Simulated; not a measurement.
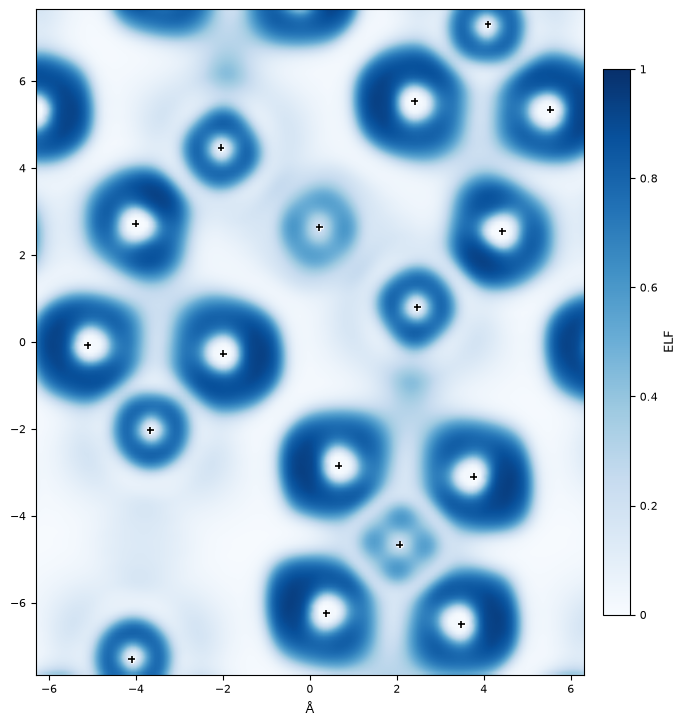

The electron localisation function on a plane through atoms (crosses mark nuclei in the plane).

Theory: DFT LDA, scalar-relativistic, plane waves, PAW.

Candidates:
A. Nb2PdS5, a = 11.91 Å, b = 3.24 Å, c = 15.07 Å, α = 90.00°, β = 104.29°, γ = 90.00°. Space group C2/m; a structure from a database of computed crystals, not necessarily the ambient phase.
B. Pt4Au (slab), a = 2.75 Å, b = 2.75 Å, c = 25.74 Å, α = 90.00°, β = 90.00°, γ = 120.00°. Computed without spin polarisation.
C. Pt (slab), a = 2.75 Å, b = 2.75 Å, c = 23.74 Å, α = 90.00°, β = 90.00°, γ = 120.00°. 

Which candidate gave the map?

Candidate A: Nb2PdS5 on the (010) plane of the conventional cell, which holds Nb, Pd and S. Pd–S (2.31 Å): the ELF peaks at about 0.80 in the valence shell of S, 0.8 Å from its nucleus, and is about 0.40 at the midpoint. Nb–S (2.44 Å): the ELF peaks at about 0.85 in the valence shell of S, 0.8 Å from its nucleus, and is about 0.40 at the midpoint.

Time and hardware: 3 timed runs behind this (inputs of 4 to 16 atoms) took 18 to 69 s of wall time each, on 1 to 8 threads of various AMD EPYC, Arm Neoverse and Intel Xeon processors. The hosts were shared with other jobs. The program was a development build.
